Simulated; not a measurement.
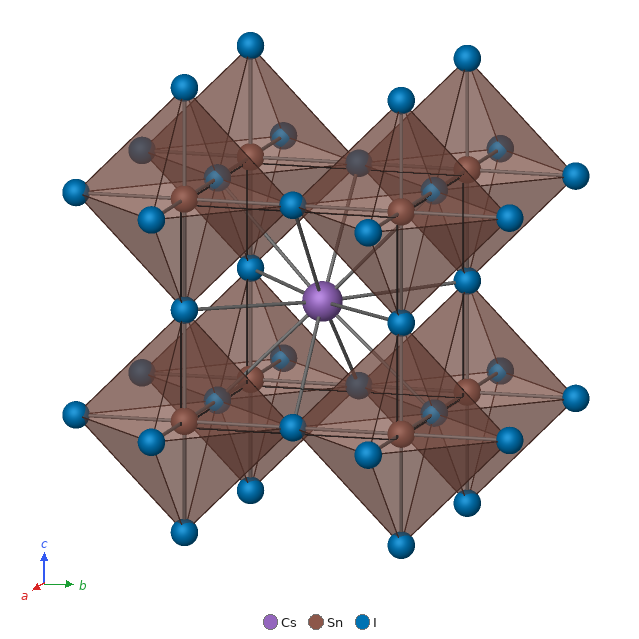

Shown here is a polyhedral view of the crystal, taken slightly off an axis. Lines trace the edges of the unit cell. A few atoms beyond the faces are included.

CsSnI3, a = 6.21 Å, b = 6.21 Å, c = 6.21 Å, α = 90.00°, β = 90.00°, γ = 90.00°.

The numbers come from DFT PBEsol, scalar-relativistic, plane waves, PAW, using 420 eV cutoff, k-points on a 6×6×6 grid, Gaussian smearing of 0.03 eV, no spin polarisation.

Predict the gap.

Answer. A semiconductor at this level, with a gap of 0.27 eV on the k-mesh (the true edges may lie between mesh points, so the gap can be somewhat smaller).

State the hydrostatic pressure.

Answer. The computed pressure is -0.5 GPa (stretched: it would shrink).

The cell started as a measured structure from the Crystallography Open Database. The cell was then strained or its atoms displaced on purpose. It went into a calculation with the program.

The PBEsol single point behind this (5 atoms in its input) took 88 s of wall time on one thread of Arm Neoverse V2, with a peak memory of 0.76 GiB. The host was shared, so the time is rough. The program was a development build.
